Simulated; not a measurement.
Consider Al₂Cu.

The calculation's input:

```
crystal:
  lattice:
    - [4.105182, 0.0, 0.0]
    - [0.0, 4.105182, 0.0]
    - [0.0, 0.0, 2.891313]
  atoms:
    - { symbol: Al, position: [0.5, 0.0, 0.5] }
    - { symbol: Al, position: [0.0, 0.5, 0.5] }
    - { symbol: Cu, position: [0.0, 0.0, 0.0] }
basis:
  ecutwfc: 520
kpoints:
  mp_grid: { grid: [10, 10, 14] }
hamiltonian:
  xc: pbesol
scf:
  occupations: { method: gaussian, width: 0.1 }
output:
  forces: true
  stress: true
  eigenvalues: true
  write_density: true
  write_potential: true
  elf: true
  volumetric_format: npy
relax:
  adjacent_minimum: "off"
  f_tol: 0.01
  max_steps: 60
  cell: { stress_tol: 0.05 }
```

Launched as:

```sh
dft run input.yaml --threads 1 --pin off --max-ram 2560MiB --backend cpu --events-out ev --progress --plain --runs-dir out
```

Below, planes, directions and counts refer to the conventional cell (a = 4.08 Å, b = 4.08 Å, c = 2.85 Å, α = 90.00°, β = 90.00°, γ = 90.00°).

The fields are those of the run's last geometry, not of the input's.

Space group P4/mmm; a cell that goes back to a database of computed crystals (as listed there, or changed since), not necessarily the ambient phase; computed without spin polarisation.

Method: DFT PBEsol, scalar-relativistic, plane waves, PAW.

### What can the converged valence pseudo-density and electron localisation function tell about the bonding?

Al–Cu (2.49 Å): ρ is about 0.31 e/Å³ halfway; the ELF peaks at about 0.65 between the atoms.
Al–Al (2.89 Å): the density is about 0.2 e/Å³ at the midpoint; the ELF peaks at about 0.65 between the atoms.

### Does the calculation give a band gap?

It is metallic or semimetallic at this level of theory: no gap opens.

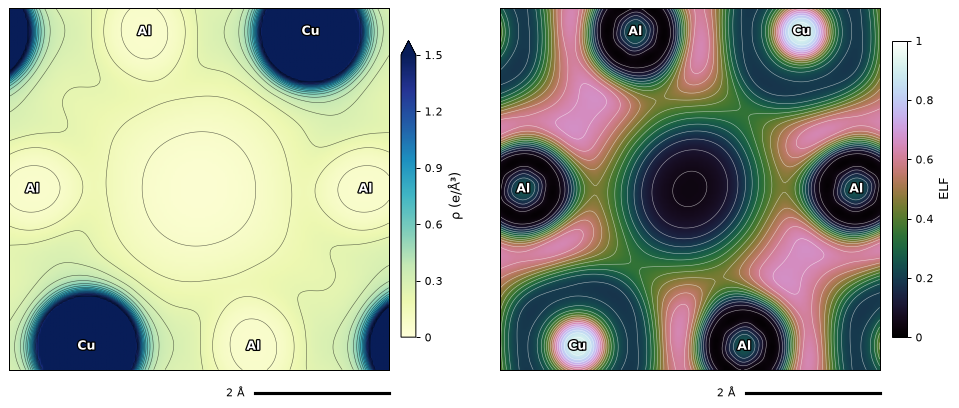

Computed valence pseudo-density and electron localisation function on the (111) plane of the conventional cell, in this order. 

Core electrons are frozen (PAW), and the valence fields are smoothed inside the atomic spheres.

Run time: the PBEsol cell relaxation behind this (3 atoms in its input) took 88 s on one thread of Intel Xeon at 2.5 GHz (Skylake/Cascade Lake), with a peak memory of 0.49 GiB. The host was shared with other jobs. The program was a development build.
